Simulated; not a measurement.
System: GdPd₃, space group Pm-3m (No. 221).

Starting cell:
```cif
data_structure
_symmetry_space_group_name_H-M 'P 1'
_symmetry_Int_Tables_number 1
_cell_length_a 4.0800
_cell_length_b 4.0800
_cell_length_c 4.0800
_cell_angle_alpha 90.000
_cell_angle_beta 90.000
_cell_angle_gamma 90.000
_cell_volume 67.92
loop_
_atom_site_label
_atom_site_type_symbol
_atom_site_fract_x
_atom_site_fract_y
_atom_site_fract_z
_atom_site_occupancy
Gd1 Gd 0.00000 0.00000 0.00000 1
Pd1 Pd 0.50000 0.50000 0.00000 1
Pd2 Pd 0.50000 0.00000 0.50000 1
Pd3 Pd 0.00000 0.50000 0.50000 1
```

Method: plane-wave DFT, collinear spins; energies at scaled volumes of the given cell, shape and fractions fixed, counted from the fit's minimum, third-order Birch-Murnaghan fit. Level: PBE, collinear spin.

| setting | value |
| --- | --- |
| k mesh | 7×7×7 |
| occupations | Fermi–Dirac |
| smearing width | 0.05 eV |
| potentials | built-in PAW |
| wave cutoff | 420 eV |
| density cutoff | 1680 eV |

Describe the result: the energy against volume. The volume takes the values 15.96, 16.30, 16.64, 16.98, 17.32, 17.66, 18.00 Å³/atom.

A third-order Birch–Murnaghan fit gives V0 = 17.84 Å³/atom, B0 = 122 GPa and B′ = 4.9. The energy falls from 94.05 meV/atom at volume 15.96 Å³/atom to 0.54 meV/atom at 18.00 Å³/atom.

```
volume (Å³/atom)  energy (meV/atom)
           15.96              94.05
           16.30              60.53
           16.64              35.28
           16.98              17.41
           17.32               6.12
           17.66               0.71
           18.00               0.54
```

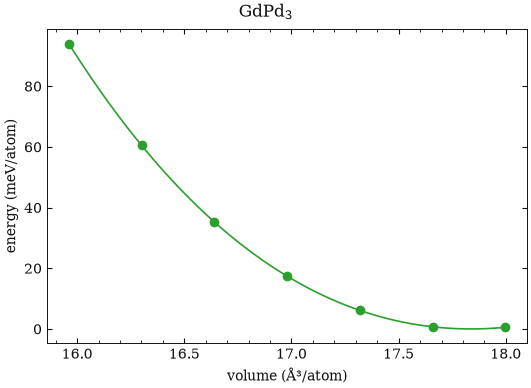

Timing: the PBE equation of state behind this (4 atoms in its input) needed 52 s (wall time) on 2 threads of Arm Neoverse V1. The host was shared, and the program was a development build.
